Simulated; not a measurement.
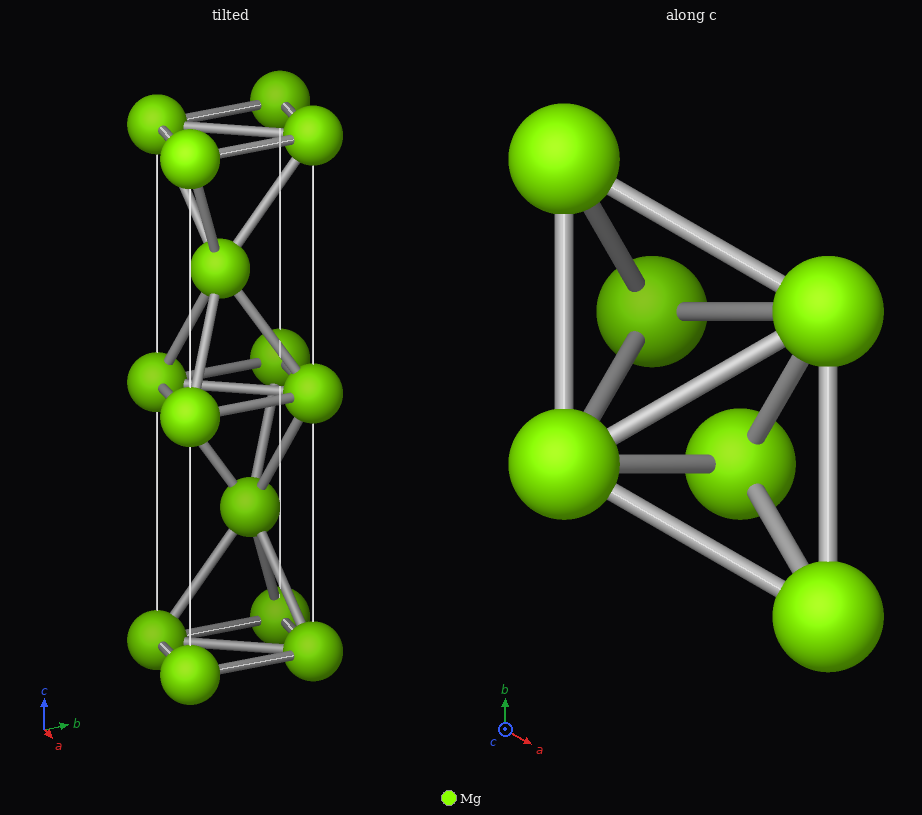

Structure drawing (ball-and-stick), viewed slightly off an axis and along the c axis. Thin lines show the conventional unit cell, with boundary atoms drawn in all their periodic places.

Mg, double hexagonal close-packed (α-La type), space group P6_3/mmc (No. 194), a = 3.210 Å, b = 3.210 Å, c = 10.319 Å, α = 90.00°, β = 90.00°, γ = 120.00°. Its origin is a structure listed in the Materials Project. Earlier steps of the study may have refined or changed the cell and positions. The program was used for an electronic-structure calculation on it.

This one geometry was computed with an electronic-structure code (DFT, plane waves, PAW) at three levels of theory: PBEsol, PBE and r2SCAN.

Question: How does the band gap change with the level of theory?

Answer: All levels give a metal.

Question: Collect the results in a table.

Answer:
| level | cutoff (eV) | k-mesh of the run's cell | gap (eV) | pressure (GPa) |
| --- | --- | --- | --- | --- |
| PBEsol | 420 | 15×15×4 | metal | -0.7 |
| PBE | 420 | 15×15×4 | metal | 0.0 |
| r2SCAN | 500 | 15×15×4 | metal | -0.7 |

Gaps are taken on the k-mesh, the band path or extra points of each run.

Wall times with 4 atoms in the input: PBE single point, 36 s; PBEsol single point, 36 s; r2SCAN single point, 81 s. They ran on one thread of Arm Neoverse V2. The times give a sense of scale, and aren't a controlled comparison. The hosts were shared, and the program was a development build.
